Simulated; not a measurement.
Input file:

```
crystal:
  lattice:
    - [3.3742737662, 0.0, 0.0]
    - [-1.6871368831, 2.9222068008, 0.0]
    - [0.0, 0.0, 11.71740703]
  atoms:
    - { symbol: Hf, position: [0.3333333333, 0.6666666667, 0.10018836] }
    - { symbol: Hf, position: [0.6666666667, 0.3333333333, 0.60018836] }
    - { symbol: Hf, position: [0.3333333333, 0.6666666667, 0.39981164] }
    - { symbol: Hf, position: [0.6666666667, 0.3333333333, 0.89981164] }
    - { symbol: S, position: [0.0, 0.0, 0.25] }
    - { symbol: S, position: [0.0, 0.0, 0.75] }
hamiltonian:
  xc: r2scan
  pseudopotentials: { kind: paw }
kpoints:
  mp_grid: { grid: [9, 9, 3] }
scf:
  occupations: { method: fermi_dirac, width: 0.05 }
output:
  forces: true
  stress: true
  eigenvalues: true
  write_density: true
  write_potential: true
  elf: true
  volumetric_format: npy
relax:
  f_tol: 0.01
  max_steps: 40
  cell: { stress_tol: 0.05 }
```

Run with:

```sh
dft run input.yaml --threads 2 --pin off --max-ram 5632MiB --backend cpu --events-out ev --progress --plain --runs-dir out
```

Below, planes, directions and counts refer to the conventional cell (a = 3.38 Å, b = 3.38 Å, c = 11.77 Å, α = 90.00°, β = 90.00°, γ = 120.00°).

The fields are those of the run's last geometry, not of the input's.

Space group P6₃/mmc; a cell that goes back to a database of computed crystals (as listed there, or changed since), not necessarily the ambient phase.

Method: Kohn-Sham DFT of a periodic cell, r2SCAN, built-in PAW.

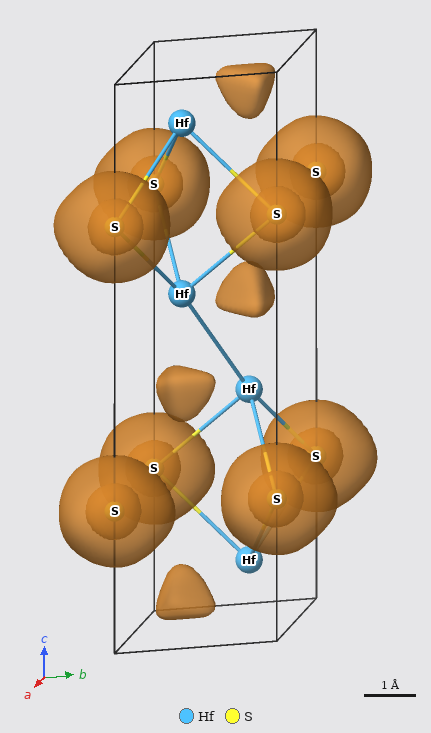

Hf₂S. Isosurface of the electron localisation function at 0.7 (orange), seen slightly off an axis. Only the valence region is drawn (cores and ρ < 0.01 e/Å³ removed). Sticks mark near contacts.

In a PAW calculation such maps are meaningful between the atoms, not at the nuclei.

> Describe the localisation domains.

At this value the surface marks out two regions wrapped around S (the valence shell of each) and four pockets between the atoms, centred on no nucleus (multi-centre or interstitial), counted in one cell of 6 atoms. Any copies at cell faces, edges or corners count once. Along the contacts the grid gives the following. Hf–S (2.63 Å): the ELF peaks at about 0.85 in the valence shell of S, 0.8 Å from its nucleus, and is about 0.30 at the midpoint (no localised pair shows between them). Hf–Hf (3.06 Å): the ELF is about 0.25 at the midpoint (no localised pair shows between them).

> Does the calculation make it a metal, or give it a gap?

It is metallic or semimetallic at this level of theory: no gap opens.

A run of the r2SCAN cell relaxation behind this (6 atoms in its input) took 2.8 min (wall time) on 2 threads of Arm Neoverse N1, with a peak memory of 0.74 GiB. The host was shared with other jobs. The program was a development build.
